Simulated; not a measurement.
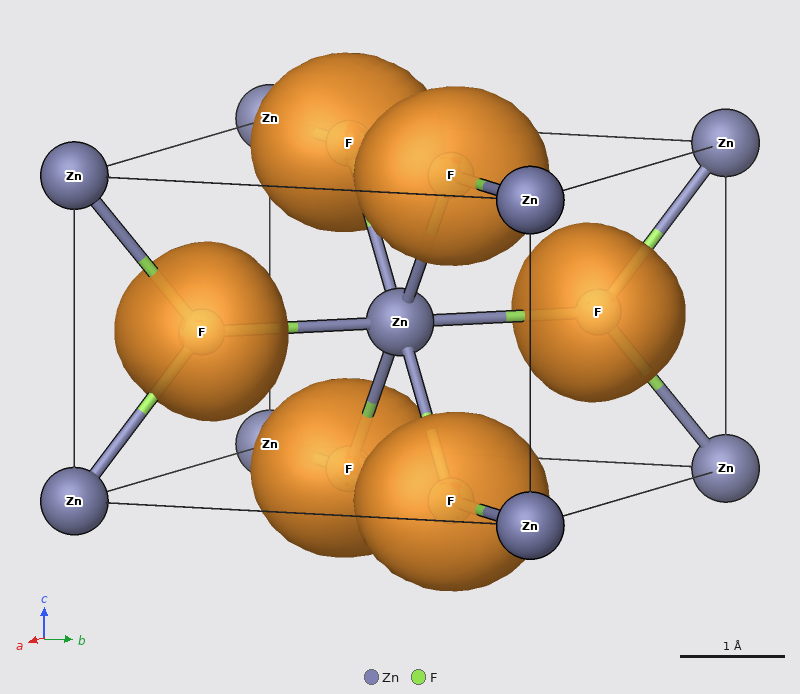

Figure. ZnF2. Isosurface of the ELF at 0.6 (orange), seen slightly off an axis. Core shells and regions of very low density are left out. Sticks mark near contacts.

Space group P4₂/mnm.

All numbers below come from an electronic-structure code, DFT PBE, scalar-relativistic, plane waves, PAW.

Identify the bonds, lone pairs and shells in this picture.

Answer. The surface consists of four regions wrapped around F (the valence shell of each), counted in one cell of 6 atoms. Any copies at cell faces, edges or corners count once. Along the contacts the grid gives the following. Zn–F (2.07 Å): the ELF peaks at about 0.80 in the valence shell of F, 0.6 Å from its nucleus, and drops to about 0.10 between the two atoms (no shared electron pair shows on this line).

Time and hardware: a run of the PBE cell relaxation behind this (6 atoms in its input) took 11 s on 4 threads of AMD EPYC 9R14 (Zen 4), with a peak memory of 0.52 GiB. The host was shared, and the program was a development build.
